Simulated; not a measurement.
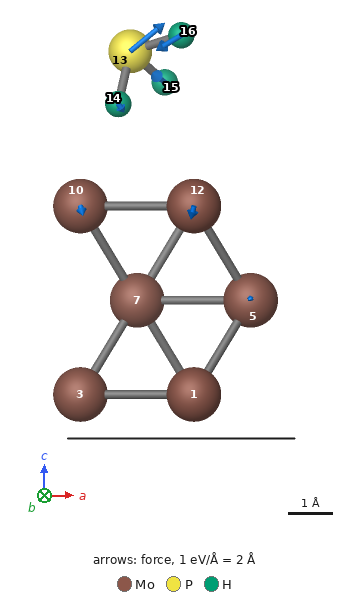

Starting geometry of a slab of composition Mo12PH3 (cut from the Im-3m phase) with the computed forces as blue arrows. A ball-and-stick model of the cell of the calculation, outlined in the plane, without the vacuum (origin shifted), seen along the b axis.

Case: 1 PH3 a cell, tilted, over a hollow Mo-Mo-Mo site. The slab is the (1 1 0) face of Mo with PH3 on it. 4 atoms are held fixed.

Method: DFT PBE, scalar-relativistic, plane waves, PAW. Settings: plane-wave cutoff 420 eV; k-point mesh 4 × 4 × 1; occupations gaussian; smearing width 0.1 eV; no spin polarisation; dipole correction; atoms relaxed in a fixed cell; force threshold 0.04 eV/Å; at most 100 steps.

Is this structure relaxed? If not, where do the atoms go?

Answer. It isn't relaxed: the largest force vector, on the P atom, is 0.53 eV/Å. The final displacements have little in common with the starting forces (cosine between the two patterns 0.03). The atom that moves furthest is an H atom (1.62 Å at 65° to the normal (−c side)). Largest moves by element: H 1.62 Å, P 1.50 Å, Mo 0.10 Å. The lattice vectors keep their values. Among the contacts that change: H–Mo 2.904 → 2.143 Å, Mo–Mo 2.662 → 2.751 Å, H–P 1.453 → 1.495 Å, H–P 1.453 → 1.431 Å. New near contacts form: H–Mo (2.90 → 2.14 Å). Among the angles between lasting bonds that change: Mo–Mo–Mo 180.0° → 175.2°, Mo–Mo–Mo 110.0° → 112.7°, Mo–Mo–Mo 110.0° → 107.4°. After 17 accepted moves (18 points after the start) the energy has fallen by 0.155 eV per cell of the calculation. The largest force component goes from 0.34 to 0.031 eV/Å. The line search rejected the trial step at point 15 of the run, counted from 0. The forces were under the threshold at step 5 (counted from 0), but the run went on from there. Cost: 7.9 min on 4 threads of Arm Neoverse V1 (shared host), peak memory 1.9 GiB.

Limits of the set-up: the periodic images lie only 5.5 Å apart, so the values are limited by the cell's size.
